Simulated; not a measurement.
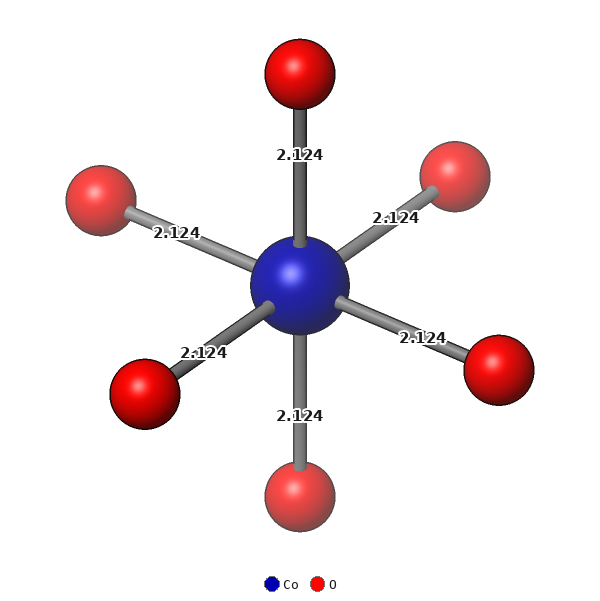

The surroundings of site Co1 (at 0.000, 0.000, 0.000) in CoO (Fm-3m, No. 225), with bond lengths in Å.

Origin of the cell: the end point of a relaxation with DFT PBE, scalar-relativistic, plane waves, PAW.

```
CELL_PARAMETERS angstrom
4.24831 0.00000 0.00000
0.00000 4.24831 0.00000
0.00000 0.00000 4.24831
ATOMIC_POSITIONS crystal
Co 0.00000 0.00000 0.00000
O 0.50000 0.00000 0.00000
Co 0.00000 0.50000 0.50000
O 0.50000 0.50000 0.50000
Co 0.50000 0.00000 0.50000
O 0.00000 0.00000 0.50000
Co 0.50000 0.50000 0.00000
O 0.00000 0.50000 0.00000
```

Bond valence s = exp((R0 − d)/b), R0 fitted to published crystal structures with b = 0.37 Å, summed over all anions within 5 Å; R0 in Å: Co2+–O 1.696; Co3+–O 1.685.

Which oxidation state of Co do these bonds support?

With the Co2+ parameters the computed sum is 6 × 0.315 = 1.89. With the Co3+ parameters the computed sum is 6 × 0.305 = 1.83. The sum matches its own assumption best for Co2+, which also balances the formula's charge.

And over the whole structure?

```
site              x, y, z  formal valence  bond-valence sum  difference
 Co1  0.000, 0.000, 0.000              +2              1.93       -0.07
  O1  0.500, 0.000, 0.000              −2              1.93       -0.07
```

These sums include all anions within 5 Å. The global instability index (root mean square of the differences over all atoms) is 0.07 v.u.: little strain. Cells relaxed with PBE tend to have slightly long bonds, which would lower such sums; a cell held at other lengths needn't follow.

Cost: a run of the PBE cell relaxation behind this (2 atoms in its input) needed 38 s on one thread of Arm Neoverse V2. The command was `dft run input.yaml --threads 1 --pin off --max-ram 2560MiB --backend cpu --events-out ev --progress --plain --runs-dir out`. The host was shared, so the time is rough. The program was a development build.
